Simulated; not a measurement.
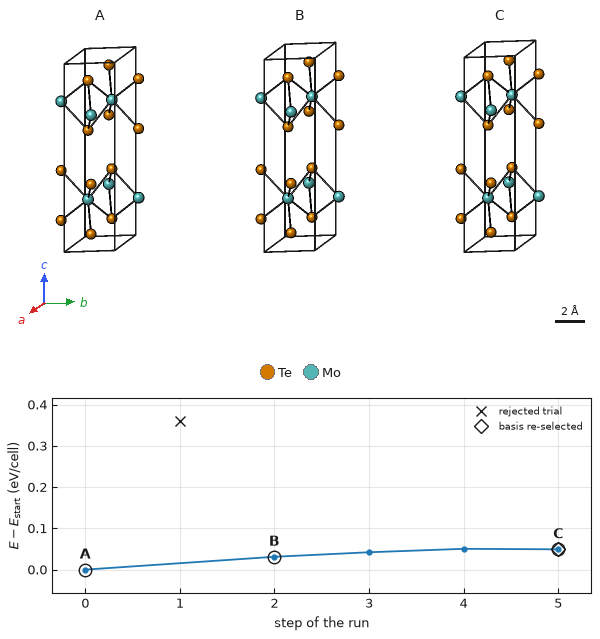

Frames of a relaxation of a crystal of Te₂Mo (set up in P-3m1), marked on the history of the run. The picture is a ball-and-stick view of the cell of the calculation, seen slightly off an axis.

Case: relaxed at -2 GPa.

Theory: DFT PBE+D3(BJ), scalar-relativistic, plane waves, PAW.

The input:
```yaml
crystal:
  lattice:
    - [3.5193089332, 0.0, 0.0]
    - [-1.7596544666, 3.0478109399, 0.0]
    - [0.0, 0.0, 13.789820599]
  atoms:
    - { symbol: Te, position: [0.3333333333, 0.6666666667, 0.1173612646] }
    - { symbol: Te, position: [0.6666666667, 0.3333333333, 0.617429195] }
    - { symbol: Te, position: [0.6666666667, 0.3333333333, 0.8826387354] }
    - { symbol: Te, position: [0.3333333333, 0.6666666667, 0.382570805] }
    - { symbol: Mo, position: [0.3333333333, 0.6666666667, 0.7500342659] }
    - { symbol: Mo, position: [0.6666666667, 0.3333333333, 0.2499657341] }
basis:
  ecutwfc: 420
kpoints:
  mp_grid: { grid: [12, 12, 2] }
hamiltonian:
  xc: pbe
  dispersion: d3bj
scf:
  occupations: { method: gaussian, width: 0.02 }
output:
  forces: true
  stress: true
  eigenvalues: true
relax:
  adjacent_minimum: "off"
  f_tol: 0.008
  max_steps: 50
  cell: { stress_tol: 0.08, p_target: -2.0 }
```

Command:
```bash
dft run input.yaml --threads 1 --pin off --max-ram 2560MiB --backend cpu --events-out ev --progress --plain --runs-dir out
```

> Describe the path.

Over 3 accepted moves (5 points after the start) the energy rises by 49.2 meV per cell of the calculation. With the target pressure of -2 GPa, the enthalpy E + pV changes by −32.1 meV per cell of the calculation. Largest force component: 0.25 eV/Å at the start, 0.00058 eV/Å at the end. Pressure: −1.93 GPa at the start and −2.00 GPa at the end. The line search rejected the trial step at point 1 of the run, counted from 0. The SCF was repeated once at an unchanged geometry on a basis and grid sized afresh for the cell, which shifted the energy by 1.2 meV per cell of the calculation at most. The largest moves relative to the cell, 0.081 Å, are those of Te1, Te2, Te3 and Te4. Te3 goes along −c. Mo stays in place. The drawn cell changes as follows: a = b 3.519 → 3.535 Å (+0.4 %), c 13.790 → 14.271 Å (+3.5 %); the volume changes by +4.4 %. Some distances before and after: Te1–Mo6 2.734 → 2.729 Å. The space group, which depends on the tolerance, stays P6_3/mmc (No. 194). The run took 52 s on 1 thread of Intel(R) Xeon(R) 6975P-C (Granite Rapids), with other jobs on the host, peak memory 0.58 GiB. Energy changes below include the shifts from bases selected anew. From step 0 to 2: Te atoms move most (0.06 Å), volume +3.3 %, energy +31.1 meV per cell of the calculation. From step 2 to 5: Te atoms move most (0.02 Å), volume +1.1 %, energy +18.1 meV per cell of the calculation.
